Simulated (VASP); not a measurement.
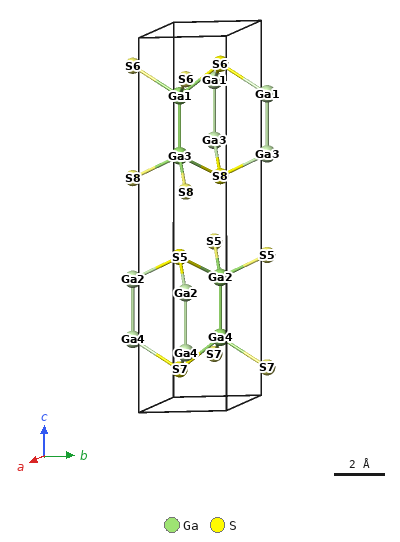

Figure 1. The structure as given in the input (ball-and-stick view of the cell of the calculation, seen slightly off an axis; neighbours outside the cell are drawn fainter; atoms are numbered from 1 in the order of the input). Near neighbours in the crystal (not all of them lie inside the picture): Ga has 1 Ga at 2.48 Å and 3 S at 2.34 Å; S has 3 Ga at 2.34 Å.

## Optical-spectrum calculation, with input and output: GaS (part 1 of 4)

System: GaS (P6₃/mmc, 8 atoms in the cell).
Method: Kohn-Sham DFT of a periodic cell, PBEsol with rVV10, VASP PAW PBE potentials, gw, light, no spin polarisation (VASP 6.6.1).

The structure derives from an entry of the Crystallography Open Database.

### INCAR
```
SYSTEM = GaS
PREC     = Accurate       ! precision mode
ENCUT    = 550            ! plane-wave cutoff, eV
EDIFF    = 1E-6           ! SCF threshold, eV
ISMEAR   = 0              ! smearing method
SIGMA    = 0.01           ! smearing width, eV
LREAL    = .FALSE.        ! projectors in reciprocal space
LASPH    = .TRUE.         ! aspherical terms in the spheres
NELM     = 100            ! most SCF steps
ALGO     = Normal         ! electronic algorithm
ISIF     = 2              ! what is computed and relaxed
LWAVE    = .FALSE.        ! write WAVECAR
LCHARG   = .FALSE.        ! write CHGCAR
GGA      = PS             ! functional
LUSE_VDW = .TRUE.       
IVDW_NL  = 2            
BPARAM   = 20.0         
CPARAM   = 0.0093       
LOPTICS  = .TRUE.         ! frequency-dependent dielectric function
NBANDS   = 86             ! bands
NEDOS    = 1000           ! points of the DOS
CSHIFT   = 0.1
```

### KPOINTS
```
regular mesh
0
G
  9 9 2
  0 0 0
```

### POSCAR
```
GaS
1.0
    3.5850000000      0.0000000000      0.0000000000
   -1.7925000000      3.1047010726      0.0000000000
    0.0000000000      0.0000000000     15.5000000000
Ga S
4 4
Cartesian
    1.7925000002      1.0349003574     12.8650000000
   -0.0000000002      2.0698007152      5.1150000000
    1.7925000002      1.0349003574     10.3850000000
   -0.0000000002      2.0698007152      2.6350000000
    1.7925000002      1.0349003574      6.2000000000
   -0.0000000002      2.0698007152     13.9500000000
    1.7925000002      1.0349003574      1.5500000000
   -0.0000000002      2.0698007152      9.3000000000
```

Machine: 1 thread of Intel Xeon (Emerald Rapids), 128 GiB of memory available, shared host.

Launched with:
```bash
cat potpaw_PBE.64/Ga_d_GW/POTCAR potpaw_PBE.64/S_GW/POTCAR > POTCAR
mpirun -np 1 vasp_std > vasp.out
```

### OSZICAR
```
N       E                     dE             d eps       ncg     rms          rms(c)
DAV:   1     0.962321052098E+03    0.96232E+03   -0.32806E+04  4860   0.121E+03
DAV:   2     0.199146522346E+03   -0.76317E+03   -0.67416E+03  4128   0.403E+02
DAV:   3    -0.171136243497E+02   -0.21626E+03   -0.20613E+03  5080   0.171E+02
DAV:   4    -0.342451247312E+02   -0.17132E+02   -0.16967E+02  5792   0.625E+01
DAV:   5    -0.356425722155E+02   -0.13974E+01   -0.13961E+01  7312   0.154E+01    0.847E+00
DAV:   6    -0.348079237685E+02    0.83465E+00   -0.87911E-01  7136   0.143E+01    0.462E+00
DAV:   7    -0.346976166960E+02    0.11031E+00   -0.47132E-01  5872   0.254E+00    0.155E+00
DAV:   8    -0.346954818923E+02    0.21348E-02   -0.55539E-02  6488   0.107E+00    0.263E-01
DAV:   9    -0.346943651306E+02    0.11168E-02   -0.80678E-03  6984   0.689E-01    0.932E-02
DAV:  10    -0.346945428514E+02   -0.17772E-03   -0.17642E-03  6592   0.302E-01    0.335E-02
DAV:  11    -0.346945683118E+02   -0.25460E-04   -0.31513E-04  7592   0.168E-01    0.193E-02
DAV:  12    -0.346945707360E+02   -0.24242E-05   -0.44684E-05  6418   0.631E-02    0.644E-03
DAV:  13    -0.346945716136E+02   -0.87760E-06   -0.97298E-06  5912   0.159E-02
   1 F= -.34694572E+02 E0= -.34694572E+02  d E =-.279377E-14
 imaginary and real dielectric function
```

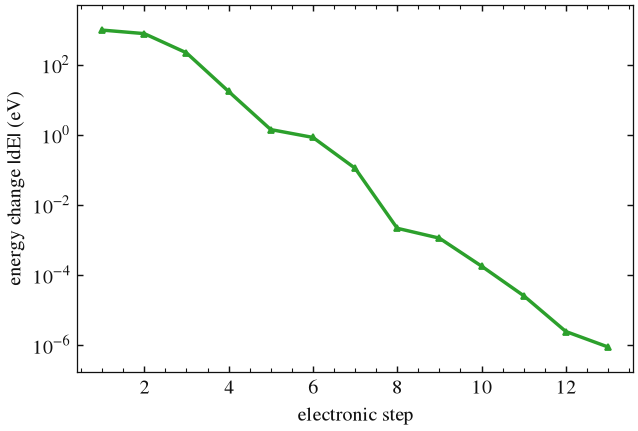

Figure 2. Convergence of the self-consistent field: energy change |dE| against the electronic step. It takes 13 electronic steps.

### Parts of OUTCAR
```
SYSTEM = GaS
   PREC = Accurate
   ENCUT = 550
   EDIFF = 1E-6
   ISMEAR = 0
   LREAL = .FALSE.
   LASPH = .TRUE.
   NELM = 100
   ISIF = 2
   GGA = PS
   IVDW_NL = 2
   BPARAM = 20.0

 ion  position               nearest neighbor table
   1  0.667  0.333  0.830-   6 2.34   6 2.34   6 2.34   3 2.48
   2  0.333  0.667  0.330-   5 2.34   5 2.34   5 2.34   4 2.48
   3  0.667  0.333  0.670-   8 2.34   8 2.34   8 2.34   1 2.48
   4  0.333  0.667  0.170-   7 2.34   7 2.34   7 2.34   2 2.48
   5  0.667  0.333  0.400-   2 2.34   2 2.34   2 2.34
   6  0.333  0.667  0.900-   1 2.34   1 2.34   1 2.34
   7  0.667  0.333  0.100-   4 2.34   4 2.34   4 2.34
   8  0.333  0.667  0.600-   3 2.34   3 2.34   3 2.34

  LATTYP: Found a hexagonal cell.
 ALAT       =     3.5850000000
 C/A-ratio  =     4.3235704324

  Lattice vectors:

 A1 = (   3.5850000000,   0.0000000000,   0.0000000000)
 A2 = (  -1.7925000000,   3.1047010726,   0.0000000000)
 A3 = (   0.0000000000,   0.0000000000,  15.5000000000)

Analysis of symmetry for initial positions (statically):
=====================================================================
 Subroutine PRICEL returns:
 Original cell was already a primitive cell.

 Routine SETGRP: Setting up the symmetry group for a
 hexagonal supercell.

 Subroutine GETGRP returns: Found 24 space group operations
 (whereof 12 operations were pure point group operations)
 out of a pool of 24 trial point group operations.

The static configuration has the point symmetry D_3d.
 The point group associated with its full space group is D_6h.

Analysis of symmetry for dynamics (positions and initial velocities):
=====================================================================
 Subroutine PRICEL returns:
 Original cell was already a primitive cell.

 Routine SETGRP: Setting up the symmetry group for a
 hexagonal supercell.

 Subroutine GETGRP returns: Found 24 space group operations
 (whereof 12 operations were pure point group operations)
 out of a pool of 24 trial point group operations.

The dynamic configuration has the point symmetry D_3d.
 The point group associated with its full space group is D_6h.

 Subroutine INISYM returns: Found 24 space group operations
 (whereof 12 operations are pure point group operations),
 and found     1 'primitive' translations

----------------------------------------------------------------------------------------

                                     Primitive cell

  volume of cell :     172.5205

  direct lattice vectors                    reciprocal lattice vectors
     3.585000000  0.000000000  0.000000000     0.278940028  0.161046100  0.000000000
    -1.792500000  3.104701073  0.000000000     0.000000000  0.322092200  0.000000000
     0.000000000  0.000000000 15.500000000     0.000000000  0.000000000  0.064516129

  length of vectors
     3.585000000  3.585000000 15.500000000     0.322092200  0.322092200  0.064516129

  position of ions in fractional coordinates (direct lattice)
     0.666666667  0.333333333  0.830000000
     0.333333333  0.666666667  0.330000000
     0.666666667  0.333333333  0.670000000
     0.333333333  0.666666667  0.170000000
     0.666666667  0.333333333  0.400000000
     0.333333333  0.666666667  0.900000000
     0.666666667  0.333333333  0.100000000
     0.333333333  0.666666667  0.600000000

  ion indices of the primitive-cell ions
   primitive index   ion index
                 1           1
                 2           2
                 3           3
                 4           4
                 5           5
                 6           6
                 7           7
                 8           8

----------------------------------------------------------------------------------------

 KPOINTS: regular mesh

Automatic generation of k-mesh.
 Grid dimensions read from file:
 generate k-points for:    9    9    2

 Generating k-lattice:

  Cartesian coordinates                     Fractional coordinates (reciprocal lattice)
     0.030993336  0.017894011  0.000000000     0.111111111 -0.000000000  0.000000000
     0.000000000  0.035788022  0.000000000     0.000000000  0.111111111  0.000000000
     0.000000000  0.000000000  0.032258065     0.000000000  0.000000000  0.500000000

  Length of vectors
     0.035788022  0.035788022  0.032258065

  Shift w.r.t. Gamma in fractional coordinates (k-lattice)
     0.000000000  0.000000000  0.000000000

 Subroutine IBZKPT returns following result:
 ===========================================

 Found     24 irreducible k-points:

 Following reciprocal coordinates:
            Coordinates               Weight
  0.000000  0.000000  0.000000      1.000000
  0.111111  0.000000  0.000000      6.000000
  0.222222  0.000000  0.000000      6.000000
  0.333333 -0.000000  0.000000      6.000000
  0.444444  0.000000  0.000000      6.000000
  0.111111  0.111111  0.000000      6.000000
  0.222222  0.111111  0.000000     12.000000
  0.333333  0.111111  0.000000     12.000000
  0.444444  0.111111  0.000000      6.000000
  0.222222  0.222222  0.000000      6.000000
  0.333333  0.222222  0.000000     12.000000
  0.333333  0.333333  0.000000      2.000000
  0.000000  0.000000  0.500000      1.000000
  0.111111  0.000000  0.500000      6.000000
  0.222222  0.000000  0.500000      6.000000
  0.333333 -0.000000  0.500000      6.000000
  0.444444  0.000000  0.500000      6.000000
  0.111111  0.111111  0.500000      6.000000
  0.222222  0.111111  0.500000     12.000000
  0.333333  0.111111  0.500000     12.000000
  0.444444  0.111111  0.500000      6.000000
  0.222222  0.222222  0.500000      6.000000
  0.333333  0.222222  0.500000     12.000000
  0.333333  0.333333  0.500000      2.000000
   k-points           NKPTS =     24   k-points in BZ     NKDIM =     24   number of bands    NBANDS=     86
   number of dos      NEDOS =   1000   number of ions     NIONS =      8
   total plane-waves  NPLWV =  94080
   dimension x,y,z NGX =    28 NGY =   28 NGZ =  120
   dimension x,y,z NGXF=    56 NGYF=   56 NGZF=  240
   ions per type =               4   4
   NGX,Y,Z   is equivalent  to a cutoff of  12.98, 12.98, 12.87 a.u.
   NGXF,Y,Z  is equivalent  to a cutoff of  25.97, 25.97, 25.74 a.u.
 SYSTEM =  GaS
   PREC   = accura    normal or accurate (medium, high low for compatibility)
   ISTART =      0    job   : 0-new  1-cont  2-samecut
   ICHARG =      2    charge: 1-file 2-atom 10-const
   ISPIN  =      1    spin polarized calculation?
   LNONCOLLINEAR =      F non collinear calculations
   LSORBIT =      F    spin-orbit coupling
   LASPH  =      T    aspherical Exc in radial PAW
   ENCUT  =  550.0 eV  40.42 Ry    6.36 a.u.   6.86  6.86 29.64*2*pi/ulx,y,z
   NELM   =    100;   NELMIN=  2; NELMDL= -5     # of ELM steps
   EDIFF  = 0.1E-05   stopping-criterion for ELM
   LREAL  =      F    real-space projection
   EDIFFG = 0.1E-04   stopping-criterion for IOM
   NSW    =      0    number of steps for IOM
   IBRION =     -1    ionic relax: 0-MD 1-quasi-New 2-CG
   NFREE  =      0    steps in history (QN), initial steepest desc. (CG)
   ISIF   =      2    stress and relaxation
   ISYM   =      2    0-nonsym 1-usesym 2-fastsym
   POTIM  = 0.5000    time-step for ionic-motion
   TEBEG  =    0.0;   TEEND  =   0.0 temperature during run
   PSTRESS=    0.0 pullay stress
   NELECT =      76.0000    total number of electrons
   NUPDOWN=      -1.0000    fix difference up-down
   EMIN   =  10.00;   EMAX   =-10.00  energy-range for DOS
   EFERMI =   0.00;   METHOD = LEGACY
   ISMEAR =     0;   SIGMA  =   0.01  broadening in eV -4-tet -1-fermi 0-gaus
   EFERMI_NEDOS =   21; number of points for ismear=-14 and -15
   IALGO  =     38    algorithm
   IMIX   =      4    mixing-type and parameters
     AMIX     =   0.40;   BMIX     =  1.00
     AMIX_MAG =   1.60;   BMIX_MAG =  1.00
  volume/ion in A,a.u.               =      21.57       145.53
  Fermi-wavevector in a.u.,A,eV,Ry     =   1.245659  2.353954 21.111700  1.551666
  Thomas-Fermi vector in A             =   2.379871
   LORBIT       =      0    0 simple, 1 ext, 2 COOP (PROOUT), +10 PAW based schemes
   GGA     = PS    functional components
   LHFCALC =     F    Hartree Fock is set to
   AEXX    =    0.0000 exact exchange contribution
   IVDW_NL    =     2    kernel type
   BPARAM     =20.0000
   IVDW    =     0    specifies the selected vdW correction
   LEPSILON=     F    determine dielectric tensor
   LRPA    =     F    only Hartree local field effects (RPA)
 non-spin polarized calculation
 Gauss-broadening in eV      SIGMA  =   0.01
  energy-cutoff  :      550.00
  volume of cell :      172.52
 maximum number of plane-waves:      5082
 NGX is ok and might be reduce to    28
   NGX = 13   NGY = 13   NGZ = 59

 number of electron      76.0000010 magnetization

 Free energy of the ion-electron system (eV)
  ---------------------------------------------------
  ext. energy  EPLUGINS =         0.00000000
  ---------------------------------------------------
  free energy    TOTEN  =       -34.69457161 eV

  energy without entropy =      -34.69457161  energy(sigma->0) =      -34.69457161

 E-fermi :   3.8388     XC(G=0):  -9.8396     alpha+bet : -9.7485

 val. band max:        3.7906106105   @ k =   0.0000   0.0000   0.0000
 cond. band min:       5.2443098870   @ k =   0.4444   0.0000   0.0000
 fundamental gap:      1.4536992765
 Fermi energy:         3.8388249769

 k-point     1 :       0.0000    0.0000    0.0000
  band No.  band energies     occupation
      1     -11.1544      2.00000
      2     -11.1494      2.00000
      3     -11.0281      2.00000
      4     -11.0281      2.00000
      5     -11.0279      2.00000
      6     -11.0279      2.00000
      7     -10.9787      2.00000
      8     -10.9787      2.00000
      9     -10.9787      2.00000
     10     -10.9787      2.00000
     11     -10.9396      2.00000
     12     -10.9396      2.00000
     13     -10.9396      2.00000
     14     -10.9396      2.00000
     15     -10.9251      2.00000
     16     -10.9004      2.00000
     17     -10.8001      2.00000
     18     -10.8001      2.00000
     19     -10.7997      2.00000
     20     -10.7997      2.00000
     21     -10.4458      2.00000
     22     -10.2461      2.00000
     23     -10.1377      2.00000
     24      -9.9297      2.00000
     25      -3.2086      2.00000
     26      -2.7347      2.00000
     27      -0.9210      2.00000
     28       0.2820      2.00000
     29       2.1532      2.00000
     30       2.1532      2.00000
     31       2.2440      2.00000
     32       2.2440      2.00000
     33       2.2638      2.00000
     34       2.2638      2.00000
     35       2.2827      2.00000
     36       2.3581      2.00000
     37       2.3581      2.00000
     38       3.7906      2.00000
     39       5.3167      0.00000
     40       6.0384      0.00000
     41       6.4901      0.00000
     42       6.7054      0.00000
     43       8.3535      0.00000
     44       8.3535      0.00000
     45       8.4749      0.00000
     46       8.4749      0.00000
     47       9.4439      0.00000
     48       9.4439      0.00000
     49       9.6455      0.00000
     50       9.6455      0.00000
```

Timing: the VASP run behind this (8 atoms in its input) needed 6.3 min of wall time on one MPI rank of Intel Xeon Platinum 8559C (Emerald Rapids). The machine was shared, so the time is rough.
